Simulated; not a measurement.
## What a change does: geometry relaxation on Co

System: Co (P-3m1, 2 atoms in the cell).
Method of run A: DFT PBEsol, scalar-relativistic, plane waves, PAW, spin-polarised.

The structure derives from a Materials Project entry. Text and figures count atoms from 1; the logs count them from 0 in places.

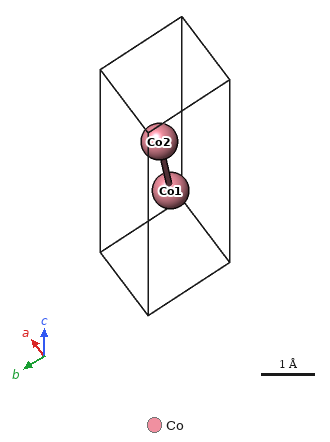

Figure 1. The input geometry (ball-and-stick view of the cell of the calculation, seen at an oblique angle; atoms are numbered from 1 in the order of the input).

**The input, run A**
```yaml
crystal:
  lattice:
    - [2.4873648738, 0.0, 0.0]
    - [-1.2436824369, 2.1541211692, 0.0]
    - [0.0, 0.0, 4.0632895034]
  atoms:
    - { symbol: Co, position: [0.66666667, 0.33333333, 0.259861], spin: 1.8 }
    - { symbol: Co, position: [0.33333333, 0.66666667, 0.740139], spin: 1.8 }
basis:
  ecutwfc: 420
kpoints:
  mp_grid: { grid: [18, 18, 10] }
hamiltonian:
  xc: pbesol
scf:
  occupations: { method: gaussian, width: 0.1 }
output:
  forces: true
  stress: true
  eigenvalues: true
  populations: true
magnetization:
  spin_polarized: true
relax:
  adjacent_minimum: "off"
  f_tol: 0.01
  max_steps: 40
```

Command:
```bash
dft run input.yaml --threads 1 --pin off --max-ram 2560MiB --backend cpu --events-out ev --progress --plain --runs-dir out
```

Hardware: 1 thread of Arm Neoverse V2, 24 GiB of memory available, shared host.

**Output, shortened to warnings, some set-up lines, iterations and results (run A)**
```
Warning: output.stress: scf.convergence.dr2_threshold = 1e-7 eV (the SCF's general default) is looser than the 2e-10 eV advised for a printed stress (1e-10 eV for each atom of the cell: 2). What an SCF threshold leaves in a stress goes as its square root, and in the free energy as the threshold itself, and one threshold admits the most on a small cell: of the crystals measured, under no hybrid …
Basis set: ecut = 420 eV, 391 PW (Γ), exchange–correlation on 36×36×60 points (8 copies of the dense FFT grid, shifted against one another)
Symmetry: 12 space group operations
k-points: 330 of 3240
Initial density: superposition of atomic densities (chi_scale 0.1, normalization cell)
[...]
SCF iter   1: F=—  HF=-10185.632283 eV  |F-HF|=—  |Δ(HF+E_count)|=         —  Δρ=1.08e-1 (↑4.88e-2 ↓1.08e-1)  dr2=3.04e0  dr2_m=1.82e-1  M=3.385 μB ∫|m|=3.519 μB  β_m=0.30  …
SCF iter   2: F=—  HF=-10184.619964 eV  |F-HF|=—  |Δ(HF+E_count)|=    1.01e0  Δρ=4.47e-2 (↑1.47e-2 ↓4.47e-2)  dr2=2.40e-1  dr2_m=1.54e-1  M=3.400 μB ∫|m|=3.576 μB  β_m=0.36  …
SCF iter   3: F=—  HF=-10185.179239 eV  |F-HF|=—  |Δ(HF+E_count)|=         —  Δρ=2.31e-2 (↑2.31e-2 ↓1.21e-2)  dr2=1.35e-2  dr2_m=5.72e-2  M=3.369 μB ∫|m|=3.591 μB  β_m=0.36  …
SCF iter   4: F=—  HF=-10185.530241 eV  |F-HF|=—  |Δ(HF+E_count)|=   3.51e-1  Δρ=1.32e-2 (↑1.32e-2 ↓5.00e-3)  dr2=9.37e-3  dr2_m=1.48e-2  M=3.315 μB ∫|m|=3.559 μB  β_m=0.56  …
SCF iter   5: F=—  HF=-10185.881978 eV  |F-HF|=—  |Δ(HF+E_count)|=   3.52e-1  Δρ=4.40e-3 (↑3.94e-3 ↓4.40e-3)  dr2=9.01e-3  dr2_m=7.19e-4  M=3.246 μB ∫|m|=3.529 μB  β_m=0.71  …
[... 25 lines ...]
SCF iter   2: F=—  HF=-10185.953535 eV  |F-HF|=—  |Δ(HF+E_count)|=   1.45e-7  Δρ=1.36e-5 (↑1.36e-5 ↓6.47e-6)  dr2=8.16e-9  dr2_m=1.66e-8  M=3.206 μB ∫|m|=3.512 μB  β_m=0.56  …
SCF iter   3: F=—  HF=-10185.953536 eV  |F-HF|=—  |Δ(HF+E_count)|=   2.70e-8  Δρ=1.21e-5 (↑3.72e-6 ↓1.21e-5)  dr2=3.03e-8  dr2_m=4.41e-9  M=3.206 μB ∫|m|=3.512 μB  β_m=0.56  …
SCF iter   4: F=-10185.953536 eV  HF=-10185.953536 eV  |F-HF|=5.30e-9  |Δ(HF+E_count)|=   5.07e-8  Δρ=5.14e-6 (↑2.51e-6 ↓5.14e-6)  dr2=7.35e-9  dr2_m=5.93e-10  M=3.206 μB …
SCF 4 converged in 4 iterations: F = -10185.953536 eV  dr2 = 7.35e-9
relax step   4: F+E_penalty+E_count = -10185.95353556 eV  Δ(F+E_penalty+E_count) = -3.334e-7 eV  max|allowed force component| = 3.199e-3 eV/Å  Δτ_max = 0.0000 Å  (4 SCF …
SCF converged after 4 iterations
Magnetization: 3.2064 μB (18.6032 up, 15.3968 down)
Absolute magnetization: 3.5130 μB (∫|ρ↑−ρ↓|, with the PAW one-centre terms)
Spin contamination: 0.0520 ħ² per cell (⟨S²⟩ above its minimum at these occupations)
Per-site moments (μB) at R_I (Å): [(1.6734312609351154, 1.0260380104444353), (1.6734312609351152, 1.0260380104444353)]
Free energy (F): -10185.953536 eV
Harris-Foulkes:  -10185.953536 eV  (|F-HF|=5.30e-9)
Internal energy: -10185.945183 eV  (E = F + TS)
E sigma→0 (E₀):  -10185.949359 eV
Entropy (-TS):   -0.008352 eV (-4.176 meV/atom)
Fermi energy:    18.447550 eV
--- Per-component energies (eV) ---
  E_band       = -493.137456
  E_kinetic    = 906.975542
  E_local      = -5673.130284  (includes V_loc(G=0)·N_el)
  E_nonlocal   = 911.163143
  E_hartree    = 2371.855834
  E_xc         = -315.256050
  E_vxc        = -408.694363  (∫ρ·V_xc dr)
  E_paw        = -2964.763831  (= ΣΔE_a)
  E_vpaw       = -973.171525  (= ΣTr[D̂ρ^β])
  E_aug_tail   = 0.000122  (compensation charges beyond the density's cutoff)
  E_ewald      = -5423.166498
  E_core_change = 0.376838  (= ΣΔE_core)
  E_smearing   = -0.008352  (= −TS)
  E_closure    = 0.000000  (closes the sum)
  Σ components = -10185.953536   (vs F -10185.953536, Δ=0.00e0)
--- Forces (eV/Å), atoms counted from 1 ---
  atom   1  Co    -0.00000000     0.00000000    -0.00319852
  atom   2  Co    -0.00000000    -0.00000000     0.00319852
  max |Σ_I F_I| component: 9.25e-18 eV/Å
--- Stress (GPa, compression-positive) ---
       -9.769338       0.000000      -0.000000
        0.000000      -9.769338      -0.000000
       -0.000000      -0.000000     -12.560020
  P = ⅓ Tr σ = -10.6996 GPa (-106.996 kbar)
--- Relaxed structure (4 steps of the walk, 4 accepted, 0 SCFs on fresh bases) ---
  F+E_penalty+E_count = -10185.95353556 eV   max|allowed force component| = 3.199e-3 eV/Å
  atoms:
    - { symbol: Co, position: [0.6666666666666665, 0.33333333333333326, 0.2500825469640552] }
    - { symbol: Co, position: [0.33333333333333326, 0.6666666666666665, 0.7499174530359447] }
--- Löwdin populations: 2 sites ---
  site symbol       q [e]    m [muB]
     0     Co     16.7784     1.6662
     1     Co     16.7784     1.6662
  spilling = 0.013035 (of n_electrons = 34.000000)
```

For run B the input was changed thus:
```diff
-    - { symbol: Co, position: [0.66666667, 0.33333333, 0.259861], spin: 1.8 }
-    - { symbol: Co, position: [0.33333333, 0.66666667, 0.740139], spin: 1.8 }
+    - { symbol: Co, position: [0.66666667, 0.33333333, 0.259861], spin: 1.91 }
+    - { symbol: Co, position: [0.33333333, 0.66666667, 0.740139], spin: 1.91 }
-  mp_grid: { grid: [18, 18, 10] }
+  mp_grid: { grid: [12, 12, 6] }
-  f_tol: 0.01
-  max_steps: 40
+  f_tol: 0.05
+  max_steps: 80
+  cell: { stress_tol: 0.5 }
```

Predict how the results change.

With the same functional and potentials, run B lies 14.6 meV per atom lower (other lines of the input change too). The net moment of the cell goes from 3.21 to 3.10 μB. The pressure goes from −10.70 to −0.17 GPa. The volume per atom goes from 10.89 to 10.36 Å³. The SCF takes 46 iterations over all geometry steps against 27. The irreducible k-points go from 330 to 100. On the same kind of shared host run B took about 0.45 times as long.

**Output, shortened to warnings, some set-up lines, iterations and results (run B)**
```
Basis set: ecut = 420 eV, 391 PW (Γ), exchange–correlation on 36×36×60 points (8 copies of the dense FFT grid, shifted against one another)
Symmetry: 12 space group operations
k-points: 100 of 864
Initial density: superposition of atomic densities (chi_scale 0.1, normalization cell)
[...]
SCF iter   1: F=—  HF=-10185.627716 eV  |F-HF|=—  |Δ(HF+E_count)|=         —  Δρ=1.03e-1 (↑5.26e-2 ↓1.03e-1)  dr2=3.00e0  dr2_m=1.41e-1  M=3.510 μB ∫|m|=3.654 μB  β_m=0.30  …
SCF iter   2: F=—  HF=-10184.631859 eV  |F-HF|=—  |Δ(HF+E_count)|=   9.96e-1  Δρ=4.00e-2 (↑1.20e-2 ↓4.00e-2)  dr2=2.39e-1  dr2_m=1.07e-1  M=3.495 μB ∫|m|=3.683 μB  β_m=0.36  …
SCF iter   3: F=—  HF=-10185.171717 eV  |F-HF|=—  |Δ(HF+E_count)|=         —  Δρ=1.98e-2 (↑1.98e-2 ↓9.27e-3)  dr2=1.44e-2  dr2_m=3.63e-2  M=3.456 μB ∫|m|=3.679 μB  β_m=0.36  …
SCF iter   4: F=—  HF=-10185.524326 eV  |F-HF|=—  |Δ(HF+E_count)|=   3.53e-1  Δρ=1.29e-2 (↑1.29e-2 ↓5.14e-3)  dr2=8.79e-3  dr2_m=1.44e-2  M=3.435 μB ∫|m|=3.675 μB  β_m=0.61  …
SCF iter   5: F=—  HF=-10185.896751 eV  |F-HF|=—  |Δ(HF+E_count)|=   3.72e-1  Δρ=5.82e-3 (↑3.29e-3 ↓5.82e-3)  dr2=1.10e-2  dr2_m=9.89e-4  M=3.372 μB ∫|m|=3.642 μB  β_m=0.81  …
[... 46 lines ...]
SCF iter   6: F=—  HF=-10185.982772 eV  |F-HF|=—  |Δ(HF+E_count)|=   1.86e-7  Δρ=4.73e-6 (↑4.73e-6 ↓1.54e-6)  dr2=2.24e-9  dr2_m=1.01e-9  M=3.102 μB ∫|m|=3.376 μB  β_m=0.76  …
SCF iter   7: F=—  HF=-10185.982772 eV  |F-HF|=—  |Δ(HF+E_count)|=   1.19e-9  Δρ=1.19e-6 (↑9.27e-7 ↓1.19e-6)  dr2=1.54e-9  dr2_m=1.16e-11  M=3.102 μB ∫|m|=3.376 μB  β_m=0.59  …
SCF iter   8: F=-10185.982772 eV  HF=-10185.982772 eV  |F-HF|=4.31e-10  |Δ(HF+E_count)|=  5.77e-10  Δρ=1.60e-6 (↑7.15e-7 ↓1.60e-6)  dr2=5.32e-10  dr2_m=5.06e-11  M=3.102 μB …
SCF 5 converged in 8 iterations: F = -10185.982772 eV  dr2 = 5.32e-10
relax step   5: F+E_penalty+E_count = -10185.98277245 eV  Δ(F+E_penalty+E_count) = +1.016e-3 eV  max|allowed force component| = 1.075e-3 eV/Å  Δτ_max = 0.0000 Å  P = -0.171 …
basis re-selected at this cell: Δ(F+E_penalty+E_count) = +1.016e-3 eV, ΔP = -0.080 GPa vs the last step (what re-selecting the basis moved, of the pressure what is left beyond the Pulay correction that the steps carried, after the strain that the cell walked since its last selection, with what the …
SCF converged after 8 iterations
Magnetization: 3.1017 μB (18.5508 up, 15.4492 down)
Absolute magnetization: 3.3772 μB (∫|ρ↑−ρ↓|, with the PAW one-centre terms)
Spin contamination: 0.0454 ħ² per cell (⟨S²⟩ above its minimum at these occupations)
Per-site moments (μB) at R_I (Å): [(1.614644475921305, 1.0052549070590326), (1.6146444759213048, 1.0052549070590326)]
Free energy (F): -10185.982772 eV
Harris-Foulkes:  -10185.982772 eV  (|F-HF|=4.31e-10)
Internal energy: -10185.973155 eV  (E = F + TS)
E sigma→0 (E₀):  -10185.977964 eV
Entropy (-TS):   -0.009618 eV (-4.809 meV/atom)
Fermi energy:    19.546237 eV
--- Per-component energies (eV) ---
  E_band       = -457.130667
  E_kinetic    = 910.232681
  E_local      = -5532.064992  (includes V_loc(G=0)·N_el)
  E_nonlocal   = 910.922083
  E_hartree    = 2318.994827
  E_xc         = -316.478970
  E_vxc        = -410.331158  (∫ρ·V_xc dr)
  E_paw        = -2965.054253  (= ΣΔE_a)
  E_vpaw       = -973.876832  (= ΣTr[D̂ρ^β])
  E_aug_tail   = 0.000116  (compensation charges beyond the density's cutoff)
  E_ewald      = -5512.901486
  E_core_change = 0.376838  (= ΣΔE_core)
  E_smearing   = -0.009618  (= −TS)
  E_closure    = -0.000000  (closes the sum)
  Σ components = -10185.982772   (vs F -10185.982772, Δ=0.00e0)
--- Forces (eV/Å), atoms counted from 1 ---
  atom   1  Co    -0.00000000    -0.00000000    -0.00107475
  atom   2  Co     0.00000000     0.00000000     0.00107475
  max |Σ_I F_I| component: 9.25e-18 eV/Å
--- Stress (GPa, compression-positive) ---
       -0.041293      -0.000000       0.000000
       -0.000000      -0.041293       0.000000
        0.000000       0.000000      -0.429378
  P = ⅓ Tr σ = -0.1707 GPa (-1.707 kbar)
--- Relaxed structure (4 steps of the walk, 4 accepted, 1 SCFs on fresh bases) ---
[...]
```

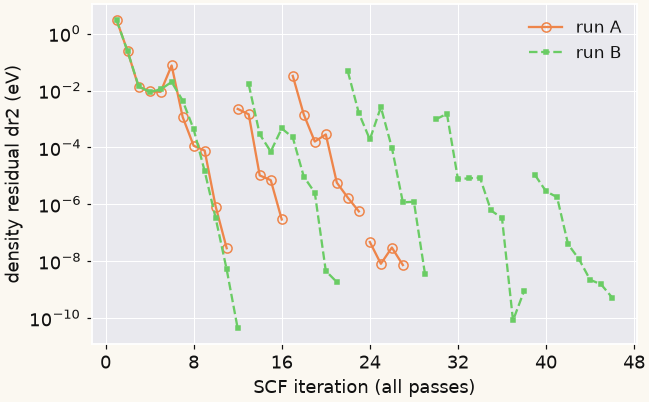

Figure 2. Convergence of the two runs: density residual dr2 against the SCF iteration. A break in a curve parts two SCF passes. Run A takes 27 iterations in all, and run B takes 46.

**The two runs side by side**

```tsv
quantity	run A	run B
outcome	converged	converged
free energy per atom (eV)	−5092.9768	−5092.9914
energy per atom, smearing taken to zero (eV)	−5092.9747	−5092.9890
gap on the mesh (eV)	0.00	0.00
net moment of the cell (μB)	3.21	3.10
absolute moment of the cell (μB)	3.51	3.38
pressure (GPa)	−10.70	−0.17
volume per atom (Å³)	10.89	10.36
largest force (eV/Å)	0.003	0.001
SCF iterations	27	46
irreducible k-points	330	100
wall time (shared host)	86 s	38 s
```

For run A: Warnings: the SCF threshold is looser than advised for the printed stress. The cell is under a tension of 10.7 GPa at this level, so it is not at its equilibrium volume.
